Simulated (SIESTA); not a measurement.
**Energy of MoN2 along an even scaling of the cell**

System: MoN2 (6 atoms in the cell).
Method: Kohn-Sham DFT of a periodic cell, PBE, PseudoDojo 0.4 standard, converted to PSML, no spin polarisation (SIESTA 5.4.2).

The 7 runs differ only in the geometry, by an even scaling of the cell at fixed fractional positions. The structure derives from a Materials Project entry.

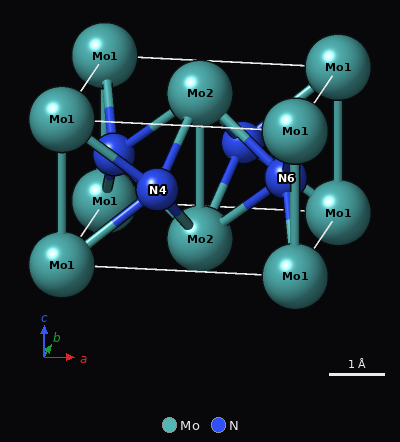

Figure 1. The structure of run 4 (ball-and-stick view of the cell of the calculation, seen slightly off an axis; atoms are numbered from 1 in the order of the input). An atom can appear more than once, as a periodic image.

## Input of run 4
```
SystemName                      MoN2
SystemLabel                     MoN2
NumberOfSpecies                 2
NumberOfAtoms                   6
%block ChemicalSpeciesLabel
  1  42 Mo
  2   7 N
%endblock ChemicalSpeciesLabel

LatticeConstant                 1.0 Ang
%block LatticeVectors
     4.3480530000     0.0000000000     0.0000000000
     0.0000000000     4.3480530000     0.0000000000
     0.0000000000     0.0000000000     2.7674600000
%endblock LatticeVectors
AtomicCoordinatesFormat         Fractional
%block AtomicCoordinatesAndAtomicSpecies
     0.0000000000     0.0000000000     0.0000000000  1  Mo
     0.5000000000     0.5000000000     0.0000000000  1  Mo
     0.6116470000     0.8883530000     0.5000000000  2  N
     0.3883530000     0.1116470000     0.5000000000  2  N
     0.1116470000     0.6116470000     0.5000000000  2  N
     0.8883530000     0.3883530000     0.5000000000  2  N
%endblock AtomicCoordinatesAndAtomicSpecies

%block kgrid.MonkhorstPack
    6   0   0  0.0
    0   6   0  0.0
    0   0  10  0.0
%endblock kgrid.MonkhorstPack
XC.Functional                   GGA
XC.Authors                      PBE
PAO.BasisSize                   DZP
PAO.EnergyShift                 0.003 Ry
Mesh.Cutoff                     800 Ry
OccupationFunction              FD
ElectronicTemperature           0.05 eV
MaxSCFIterations                120
SCF.MustConverge                false
SCF.Mixer.Method                Pulay
SCF.Mixer.Weight                0.25
SCF.Mixer.History               8
SCF.DM.Tolerance                5.0e-05
SCF.H.Tolerance                 1.0e-03 eV
WriteForces                     true
Charge.Mulliken                 end
%block PAO.Basis
  Mo 5
  n=4 0 2
    3.234 0.000
  n=5 0 2
    8.986 0.000
  n=4 1 2
    3.729 0.000
  n=5 1 1
    8.986
  n=4 2 2
    6.762 0.000
%endblock PAO.Basis
```

Command:
```bash
siesta MoN2.fdf > MoN2.out 2>&1
```

Run 3 differs from it as follows:
```diff
-     4.3480530000     0.0000000000     0.0000000000
-     0.0000000000     4.3480530000     0.0000000000
-     0.0000000000     0.0000000000     2.7674600000
+     4.3188705570     0.0000000000     0.0000000000
+     0.0000000000     4.3188705570     0.0000000000
+     0.0000000000     0.0000000000     2.7488858833
```

## Results, with one run withheld

| run | volume per atom (Å³) | free energy per atom, from the lowest run given (meV) | pressure (GPa) |
| --- | --- | --- | --- |
| 1 | 8.197 | 61.32 | 31.75 |
| 2 | 8.371 | 32.16 | 22.08 |
| 3 | 8.546 | ? | ? |
| 4 | 8.720 | 2.35 | 5.80 |
| 5 | 8.894 | 0.00 | −1.35 |
| 6 | 9.069 | 4.94 | −7.59 |
| 7 | 9.243 | 16.31 | −13.19 |

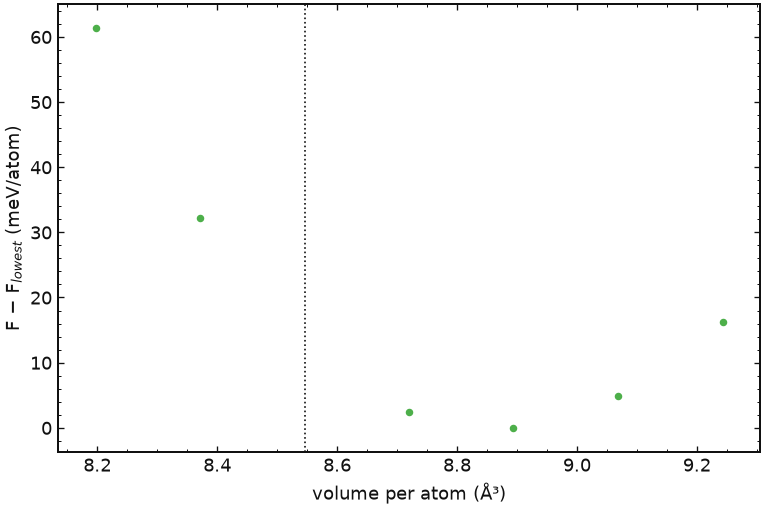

Figure 2. Free energy per atom of the runs given; the dotted line marks run 3.

What should run 3 give?

A cubic polynomial in V^(−2/3) (the Birch–Murnaghan form), fitted to the 6 runs given, misses them by at most 0.03 meV per atom. With x = V^(−2/3) − 0.23575 Å⁻², it reads F = 1.8245 + 1753.5 x + 3.951e+05 x² + 2.1885e+05 x³ (meV per atom). At run 3 it gives 12.74 meV per atom, and the run itself gives 12.83. The slope of the fit gives a pressure −dF/dV of 13.50 GPa there, and the run prints 13.60 GPa. The two needn't agree exactly: the fit is approximate, and the printed stress carries an error of its own. The fit has its minimum at 8.861 Å³ per atom, where V d²F/dV² gives 345 GPa. Cell shape and fractional positions are held, so this is the stiffness under even scaling; the relaxed bulk modulus wasn't computed.

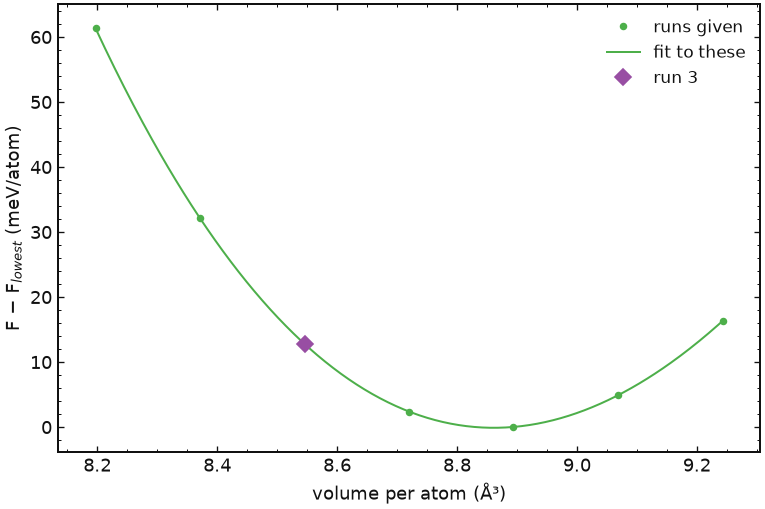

Figure 3. The fit and the withheld run.

## Some lines of the output (run 3)
```
[...]
outcell: Cell volume (Ang**3)        :     51.2740
stepf: Fermi-Dirac step function
siesta: Etot    =     -4927.412570
siesta: FreeEng =     -4927.420666
        iscf     Eharris(eV)        E_KS(eV)     FreeEng(eV)     dDmax    Ef(eV) dHmax(eV)
siesta: E_KS(eV) =            -4951.4077
siesta: E_KS - E_eggbox =     -4951.4077
siesta: Etot    =     -4951.407738
siesta: FreeEng =     -4951.428000
siesta:         Fermi =      -4.640106
siesta: Cell volume =         51.273987 Ang**3
    Orbital volume contribution        =           4.980025 eV
```

Notes: Points of doubt noted for this run: mulliken charges of long orbitals. With a small basis of atomic orbitals these values can differ much from converged plane-wave results.

Run times: 7 timed runs behind this (PBE single point; inputs of 6 atoms) took 2.7 to 3.3 min of wall time each (median 3.1 min), on one thread of Arm Neoverse V2. Launch command of the longest: `siesta < MoN2.fdf > MoN2.out 2>&1`. The hosts were shared, so the times are rough.
